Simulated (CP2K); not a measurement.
# Te2Mo in CP2K: a series of runs

One slab, Te2Mo, is run at these levels: PBE+D4, PBE+rVV10, PBE+D3(BJ)+ATM; tasks: single point.

Everything below comes from runs of CP2K 2026.2. Logs are shortened: lines on timing, memory, paths and dates and some standing lists are left out, and cuts for length are marked.

**1. The slab as given**

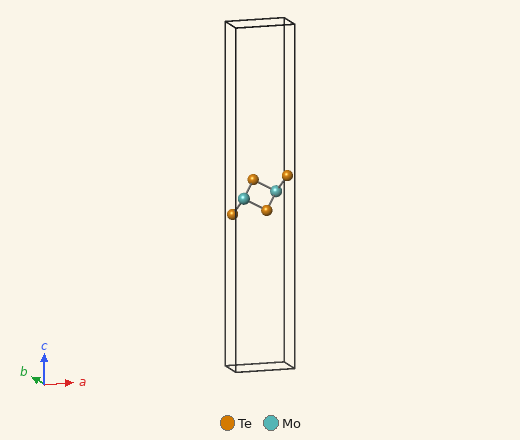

The structure, seen slightly off an axis (tellurium orange, molybdenum teal).

**2. Single point, PBE+D4**

te2mo_scf.inp reads:

```
&GLOBAL
  PROJECT te2mo_scf
  RUN_TYPE ENERGY_FORCE
  PRINT_LEVEL LOW
&END GLOBAL
&FORCE_EVAL
  METHOD QS
  STRESS_TENSOR ANALYTICAL
  &DFT
    BASIS_SET_FILE_NAME BASIS_MOLOPT_UZH
    POTENTIAL_FILE_NAME POTENTIAL_UZH
    &MGRID
      CUTOFF 450
      REL_CUTOFF 60
      NGRIDS 5
    &END MGRID
    &QS
      METHOD GPW
      EPS_DEFAULT 1.0E-9
    &END QS
    &KPOINTS
      SCHEME MONKHORST-PACK 4 8 1
      GAMMA_CENTERED T
      SYMMETRY T
      SYMMETRY_BACKEND SPGLIB
    &END KPOINTS
    &SCF
      SCF_GUESS ATOMIC
      EPS_SCF 1.0E-6
      MAX_SCF 100
      ADDED_MOS 24
      CHOLESKY OFF
      EPS_EIGVAL 1.0E-7
      &DIAGONALIZATION ON
        ALGORITHM STANDARD
      &END DIAGONALIZATION
      &MIXING ON
        METHOD BROYDEN_MIXING
        ALPHA 0.4
        BETA 1.5
        NBUFFER 8
      &END MIXING
      &SMEAR ON
        METHOD FERMI_DIRAC
        ELECTRONIC_TEMPERATURE 580.23
      &END SMEAR
    &END SCF
    &XC
      &XC_FUNCTIONAL
        &GGA_X_PBE
        &END GGA_X_PBE
        &GGA_C_PBE
        &END GGA_C_PBE
      &END XC_FUNCTIONAL
      &VDW_POTENTIAL
        POTENTIAL_TYPE PAIR_POTENTIAL
        &PAIR_POTENTIAL
          TYPE DFTD4
          REFERENCE_FUNCTIONAL PBE
          D4_CUTOFF 20
        &END PAIR_POTENTIAL
      &END VDW_POTENTIAL
    &END XC
    &PRINT
      &KPOINTS ON
      &END KPOINTS
      &MULLIKEN ON
      &END MULLIKEN
      &MO ON
        ENERGIES T
        OCCUPATION_NUMBERS T
        &EACH
          QS_SCF 0
        &END EACH
        ADD_LAST NUMERIC
      &END MO
      &LOWDIN ON
      &END LOWDIN
      &HIRSHFELD ON
        SHAPE_FUNCTION DENSITY
      &END HIRSHFELD
      &E_DENSITY_CUBE ON
        STRIDE 1
      &END E_DENSITY_CUBE
      &V_HARTREE_CUBE ON
        STRIDE 1
      &END V_HARTREE_CUBE
      &ELF_CUBE ON
        STRIDE 1
      &END ELF_CUBE
    &END PRINT
  &END DFT
  &SUBSYS
    &CELL
      A 6.3616090156 0.0000000000 0.0000000000
      B 0.0000000000 3.4804030600 0.0000000000
      C -0.0857412231 0.0000000000 36.1758904685
      PERIODIC XYZ
    &END CELL
    &COORD
      SCALED
      Te  0.4292511000 0.7500000000 0.5407035800
      Te  0.5707489000 0.2500000000 0.4592964200
      Te  0.9208478700 0.2500000000 0.5565273200
      Te  0.0791521300 0.7500000000 0.4434726800
      Mo  0.1813475600 0.2500000000 0.4974653700
      Mo  0.8186524400 0.7500000000 0.5025346300
    &END COORD
    &KIND Te
      BASIS_SET DZVP-MOLOPT-PBE-GTH-q6
      POTENTIAL GTH-PBE-q6
    &END KIND
    &KIND Mo
      BASIS_SET DZVP-MOLOPT-PBE-GTH-q14
      POTENTIAL GTH-PBE-q14
    &END KIND
    &PRINT
      &ATOMIC_COORDINATES ON
      &END ATOMIC_COORDINATES
      &CELL ON
      &END CELL
    &END PRINT
  &END SUBSYS
  &PRINT
    &FORCES ON
    &END FORCES
    &STRESS_TENSOR ON
    &END STRESS_TENSOR
  &END PRINT
&END FORCE_EVAL
```

Potentials or basis: POTENTIAL_UZH Te GTH-PBE-q6, Mo GTH-PBE-q14; DZVP-MOLOPT-PBE-GTH basis.

The run is started by

```
OMP_NUM_THREADS=1 cp2k.psmp -i te2mo_scf.inp -o te2mo_scf.out
```

te2mo_scf.out:

```text

 CP2K| version string:                                       CP2K version 2026.2
 CP2K| Input file name                                             te2mo_scf.inp

 GLOBAL| Force Environment number                                              1
 GLOBAL| Basis set file name                                    BASIS_MOLOPT_UZH
 GLOBAL| Potential file name                                       POTENTIAL_UZH
 GLOBAL| MM Potential file name                                     MM_POTENTIAL
 GLOBAL| Coordinate file name                                      __STD_INPUT__
 GLOBAL| Method name                                                        CP2K
 GLOBAL| Project name                                                  te2mo_scf
 GLOBAL| Run type                                                   ENERGY_FORCE
 GLOBAL| FFT library                                                       FFTW3
[... 8 lines left out ...]
 GLOBAL| CPU model name                                                  UNKNOWN

 CELL| Volume [angstrom^3]:                                           800.969070
 CELL| Vector a [angstrom]:       6.362     0.000     0.000   |a| =     6.361609
 CELL| Vector b [angstrom]:       0.000     3.480     0.000   |b| =     3.480403
 CELL| Vector c [angstrom]:      -0.086     0.000    36.176   |c| =    36.175992
 CELL| Angle (b,c), alpha [degree]:                                    90.000000
 CELL| Angle (a,c), beta  [degree]:                                    90.135798
 CELL| Angle (a,b), gamma [degree]:                                    90.000000
 CELL| Numerically orthorhombic:                                              NO
 CELL| Periodicity                                                           XYZ

 CELL_REF| Volume [angstrom^3]:                                       800.969070
 CELL_REF| Vector a [angstrom     6.362     0.000     0.000   |a| =     6.361609
 CELL_REF| Vector b [angstrom     0.000     3.480     0.000   |b| =     3.480403
 CELL_REF| Vector c [angstrom    -0.086     0.000    36.176   |c| =    36.175992
 CELL_REF| Angle (b,c), alpha [degree]:                                90.000000
 CELL_REF| Angle (a,c), beta  [degree]:                                90.135798
 CELL_REF| Angle (a,b), gamma [degree]:                                90.000000
 CELL_REF| Numerically orthorhombic:                                          NO
 CELL_REF| Periodicity                                                       XYZ
[... 9 lines left out ...]
 TOTAL NUMBERS AND MAXIMUM NUMBERS

  Total number of            - Atomic kinds:                                   2
                             - Atoms:                                          6
                             - Shell sets:                                     6
                             - Shells:                                        36
                             - Primitive Cartesian functions:                 28
                             - Cartesian basis functions:                    118
                             - Spherical basis functions:                    104

  Maximum angular momentum of- Orbital basis functions:                        3
                             - Local part of the GTH pseudopotential:          2
                             - Non-local part of the GTH pseudopotential:      4

 MODULE QUICKSTEP: ATOMIC COORDINATES IN ANGSTROM

   Atom Kind Element         X             Y             Z       Z(eff)     Mass
      1    1 Te   52      2.684367      2.610302     19.560433   6.0000 127.6000
      2    1 Te   52      3.591501      0.870101     16.615457   6.0000 127.6000
      3    1 Te   52      5.810357      0.870101     20.132871   6.0000 127.6000
      4    1 Te   52      0.465511      2.610302     16.043019   6.0000 127.6000
      5    2 Mo   42      1.111009      0.870101     17.996253  14.0000  95.9600
      6    2 Mo   42      5.164859      2.610302     18.179638  14.0000  95.9600

 SCF PARAMETERS         Density guess:                                    ATOMIC
[... 9 lines left out ...]
                        --------------------------------------------------------
                        level_shift [a.u.]:                             0.000000
                        added MOs                                        24    0
                        --------------------------------------------------------
                        Mixing method:                            BROYDEN_MIXING
[... 11 lines left out ...]
 *******************************************************************************
 BRILLOUIN| K-point scheme                                        Monkhorst-Pack
 BRILLOUIN| K-Point grid                                             4    8    1
 BRILLOUIN| Gamma-centered k-point mesh                                     ON
 BRILLOUIN| K-point symmetry accuracy                               0.100000E-05
 BRILLOUIN| K-Point point group symmetrization                                ON
 BRILLOUIN| Symmetry backend                                             SPGLIB
 BRILLOUIN| Symmetry reduction method                                    SPGLIB
[... 42 lines left out ...]
    10 Broy./Diag. 0.40E+00    2.4     0.00036223      -168.3941265280  1.79E-03
    11 Broy./Diag. 0.40E+00    2.3     0.00035186      -168.3964772481 -2.35E-03
    12 Broy./Diag. 0.40E+00    2.3     0.00022601      -168.3956473004  8.30E-04
    13 Broy./Diag. 0.40E+00    2.3     0.00006562      -168.3953384378  3.09E-04
    14 Broy./Diag. 0.40E+00    2.4     0.00005314      -168.3941369789  1.20E-03
    15 Broy./Diag. 0.40E+00    2.3     0.00000943      -168.3938085043  3.28E-04
    16 Broy./Diag. 0.40E+00    2.3     0.00001725      -168.3936159239  1.93E-04
    17 Broy./Diag. 0.40E+00    2.3     0.00001066      -168.3934813661  1.35E-04
    18 Broy./Diag. 0.40E+00    2.3     0.00000900      -168.3934227244  5.86E-05
    19 Broy./Diag. 0.40E+00    2.3     0.00000505      -168.3934074490  1.53E-05
    20 Broy./Diag. 0.40E+00    2.3     0.00000169      -168.3934210279 -1.36E-05
    21 Broy./Diag. 0.40E+00    2.3     0.00000146      -168.3934394713 -1.84E-05
    22 Broy./Diag. 0.40E+00    2.4     0.00000040      -168.3934466567 -7.19E-06

  *** SCF run converged in    22 steps ***

  Electronic density on regular grids:        -52.0000000025       -0.0000000025
  Core density on regular grids:               51.9999999279       -0.0000000721
  Total charge density on r-space grids:       -0.0000000746
  Total charge density g-space grids:          -0.0000000746

  Overlap energy of the core charge distribution:               0.00000000014769
  Self energy of the core charge distribution:               -326.21236681963956
  Core Hamiltonian energy:                                     73.37755481017668
  Hartree energy:                                             107.73089908629053
  Exchange-correlation energy:                                -23.19511863898862
  Dispersion energy:                                           -0.09412078486949
  Electronic entropic energy:                                  -0.00029430951703
  Fermi energy:                                                -0.05876530978344

  Total energy:                                              -168.39344665666084
  Total energy (extrapolated to T->0):                       -168.39329950190233

 MO| EIGENVALUES AND OCCUPATION NUMBERS FOR K POINT 1
 MO|
 MO|  Index      Eigenvalue [a.u.]        Eigenvalue [eV]             Occupation
 MO|      1              -2.289087             -62.289226               2.000000
 MO|      2              -2.288216             -62.265511               2.000000
 MO|      3              -1.351546             -36.777448               2.000000
 MO|      4              -1.351194             -36.767848               2.000000
 MO|      5              -1.344226             -36.578246               2.000000
 MO|      6              -1.343447             -36.557062               2.000000
[... 770 lines left out ...]
 MO|     49               0.450447              12.257296               0.000000
 MO|     50               0.477562              12.995120               0.000000
 MO| Sum:                                                              52.108243
 MO| E(Fermi):           -0.058765 a.u.         -1.599085 eV

 [... the levels of further k-points ...]

 The electron density is written in Cube    file format to the file:

 te2mo_scf-ELECTRON_DENSITY-1_0.cube

 !-----------------------------------------------------------------------------!
                     Mulliken Population Analysis

 #  Atom  Element  Kind  Atomic population                           Net charge
       1     Te       1          5.864200                              0.135800
       2     Te       1          5.864200                              0.135800
       3     Te       1          5.820008                              0.179992
       4     Te       1          5.820008                              0.179992
       5     Mo       2         14.315793                             -0.315793
       6     Mo       2         14.315793                             -0.315793
 # Total charge                             52.000000                  0.000000

 !-----------------------------------------------------------------------------!

 !-----------------------------------------------------------------------------!
                           Hirshfeld Charges

  #Atom  Element  Kind  Ref Charge     Population                    Net charge
      1       Te     1       6.000          6.057                        -0.057
      2       Te     1       6.000          6.057                        -0.057
      3       Te     1       6.000          6.028                        -0.028
      4       Te     1       6.000          6.028                        -0.028
      5       Mo     2      14.000         13.915                         0.085
      6       Mo     2      14.000         13.915                         0.085

  Total Charge                                                            0.000
 !-----------------------------------------------------------------------------!

 LOWDIN POPULATION ANALYSIS

 #  Atom  Element  Kind  Atomic population                           Net charge
       1     Te       1          5.477373                              0.522627
       2     Te       1          5.477373                              0.522627
       3     Te       1          5.377570                              0.622430
       4     Te       1          5.377570                              0.622430
       5     Mo       2         15.145057                             -1.145057
       6     Mo       2         15.145057                             -1.145057
 # Total charge                             52.000000                  0.000000

               ----- ELF is computed on the real space grid -----

 ELF is written in Cube    file format to the file:

 te2mo_scf-ELF_S1-1_0.cube

 ENERGY| Total FORCE_EVAL ( QS ) energy [hartree]           -168.393436757423842

 FORCES| Atomic forces [hartree/bohr]
 FORCES|   Atom     x               y               z               |f|
 FORCES|      1 -5.34059251E-05  5.93531213E-09  4.36122733E-03   4.36155432E-03
 FORCES|      2  5.33887476E-05 -5.93529197E-09 -4.36122694E-03   4.36155371E-03
 FORCES|      3 -1.09406721E-03  6.95039024E-09  1.01212540E-02   1.01802144E-02
 FORCES|      4  1.09407766E-03 -6.95067129E-09 -1.01212546E-02   1.01802162E-02
 FORCES|      5  2.46977473E-03  6.55316892E-06  9.89952012E-04   2.66079596E-03
 FORCES|      6 -2.46976800E-03 -6.55316918E-06 -9.89951781E-04   2.66078963E-03
 FORCES| Sum    -3.59143271E-13 -5.22247685E-13 -1.02530874E-12
 FORCES| Total atomic force                                       1.20539809E-12

 STRESS| Analytical stress tensor [bar]
 STRESS|                        x                   y                   z
 STRESS|      x        6.07291772090E+02   9.54879845778E-04  -5.22393796343E+02
 STRESS|      y        9.54879845778E-04   1.89881209719E+03   1.85913584551E-03
 STRESS|      z       -5.22393796343E+02   1.85913584551E-03   5.59379228983E+03
 STRESS| 1/3 Trace                                             2.69996538637E+03
 STRESS| Determinant                                           5.93220942365E+09

 STRESS| Eigenvectors and eigenvalues of the analytical stress tensor [bar]
 STRESS|                        1                   2                   3
 STRESS| Eigenvalues   5.53152753324E+02   1.89881209719E+03   5.64793130860E+03
 STRESS|      x           0.994672622880      0.000000891859     -0.103084301867
 STRESS|      y          -0.000000848239      1.000000000000      0.000000466989
 STRESS|      z           0.103084301867     -0.000000377061      0.994672622881
```

It took 62 s on 1 thread of Arm Neoverse V1, shared host; peak memory 1.3 GiB.

Results:

- Free energy: -4582.2184 eV
- Largest force: 0.523 eV/Å
- Band gap on the k mesh: none (metal or under the smearing width)
- Mulliken charges: Te +0.14, +0.18; Mo -0.32 e
- Hirshfeld charges: Te -0.06, -0.03; Mo +0.09 e

Forces on the atoms (eV/Å):
```
Te  -0.003  0.000  0.224
Te   0.003  0.000 -0.224
Te  -0.056  0.000  0.520
Te   0.056  0.000 -0.520
Mo   0.127  0.000  0.051
Mo  -0.127  0.000 -0.051
```

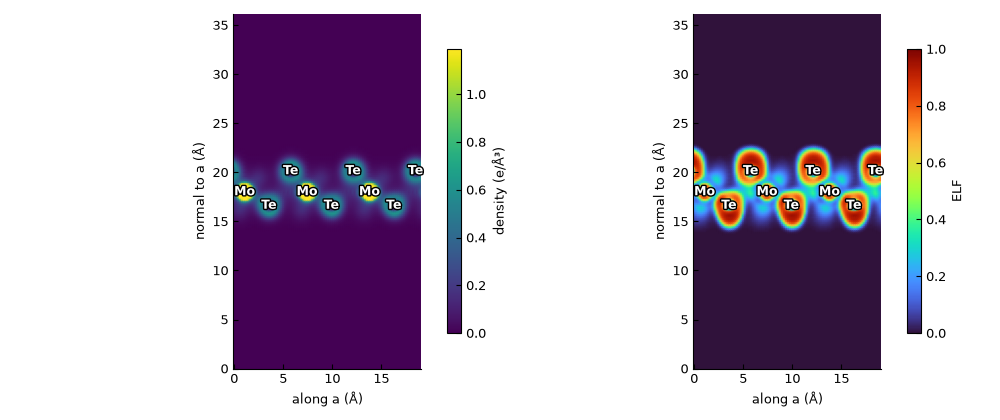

Density (left) and ELF (right) in the ac plane at y = 0.250 (fractional), which holds Te and Mo. Only atoms in the plane are labelled; the density scale stops at 1.19 e/Å³.

The highest ELF values outside the cores: 0.96 beside Te, off the lines to its neighbours, 1.0 Å from Te; 0.88 on the Te–Mo line, 1.0 Å from Te.

Caveat: Mulliken charges move with the basis; with these potentials and basis sets, volumes of gold and of layered tellurides can stand 1.5 % and more from those of plane-wave programs; the basis of atomic orbitals isn't converged, which shifts pressures, moduli and gaps. Spin-orbit coupling is left out, which matters for the levels of Te.

(Part 1 of 2 ends here.)
